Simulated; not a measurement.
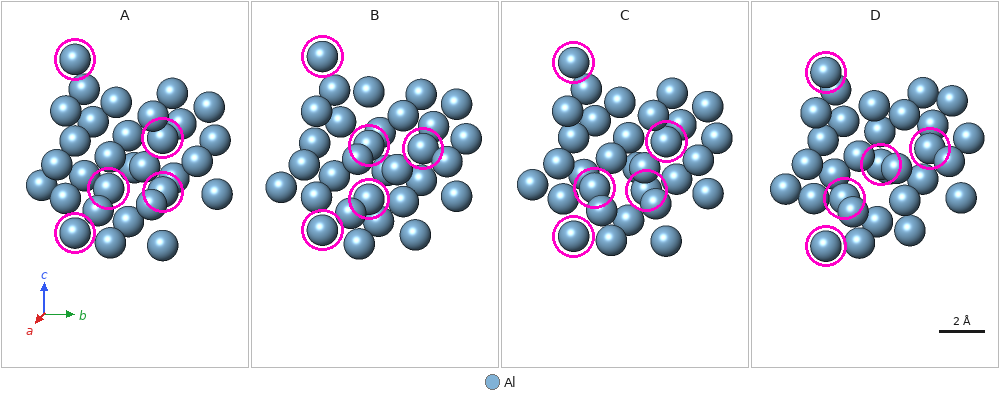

4 geometries from a converged minimum-energy path of Al with an interstitial Al (33 atoms in the cell), shuffled. The picture is a spheres-only view of the atoms within 5.0 Å of the middle of the path, seen slightly off an axis. The atoms that move most are ringed.

Level of theory: DFT PBE, scalar-relativistic, plane waves, PAW. Run with plane-wave cutoff 420 eV; k-point mesh 2 × 2 × 2; Gaussian smearing 0.1 eV; 5 movable images; climbing image; force threshold 0.03 eV/Å; iteration limit 80; starting path by straight interpolation.

> Which frame is the transition state?

D. In order along the path, whose images run from 0 to 6: A (image 0, 0.00 eV), C (image 1, +0.14 eV), D (image 3, +0.65 eV), B (image 6, 0.00 eV). An Al atom travels furthest, 2.90 Å from end to end, along [0 −1 1], on a path that bends up to 0.71 Å away from the straight line. At the highest image its nearest neighbour (Al) is 2.38 Å away, against 2.50 Å at the start, and the surrounding atoms stand up to 0.93 Å off the mean of their end positions.

Limits of the set-up: the k-point mesh may be coarse for a cell with partly filled bands; the periodic images lie only 8.1 Å apart, so the values are limited by the cell's size.

Cost: the PBE path search behind this (33 atoms in its input) needed 22 min of wall time on 2 threads of Intel Xeon Platinum 8488C (Sapphire Rapids), with a peak memory of 2.1 GiB. The command was `dft run input.yaml --threads 2 --pin off --max-ram 5120MiB --backend cpu --events-out ev --progress --plain --runs-dir out`. The host was shared, so the time is rough. The program was a development build.
